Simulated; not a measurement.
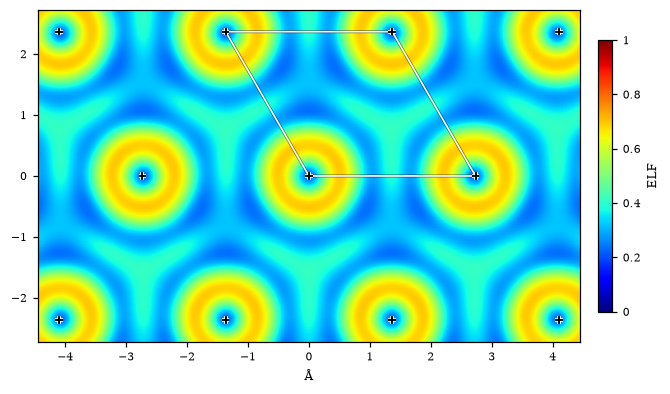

The electron localisation function on a plane through atoms (crosses mark nuclei in the plane).

Computed with Kohn-Sham DFT of a periodic cell, PBEsol, built-in PAW.

Candidates:
A. TiRh₃, a = 3.80 Å, b = 3.80 Å, c = 3.80 Å, α = 90.00°, β = 90.00°, γ = 90.00°. Space group Pm-3m.
B. K, a = 5.22 Å, b = 5.22 Å, c = 5.22 Å, α = 90.00°, β = 90.00°, γ = 90.00°. Space group Im-3m; a cell that goes back to a database of computed crystals (as listed there, or changed since), not necessarily the ambient phase.
C. Os, a = 2.73 Å, b = 2.73 Å, c = 4.32 Å, α = 90.00°, β = 90.00°, γ = 120.00°. Space group P6₃/mmc; computed pressure about −3 GPa in this cell.

Which candidate gave the map?

Candidate C: Os on the (001) plane of the conventional cell, which holds Os. Os–Os (2.73 Å): the ELF is about 0.40 at the midpoint.

Timing: 3 timed runs behind this took 1.5 to 5.3 s of wall time each, on 2 threads of Intel Xeon 6975P-C (Granite Rapids) or Intel Xeon Platinum 8488C (Sapphire Rapids). The hosts were shared, and the program was a development build.
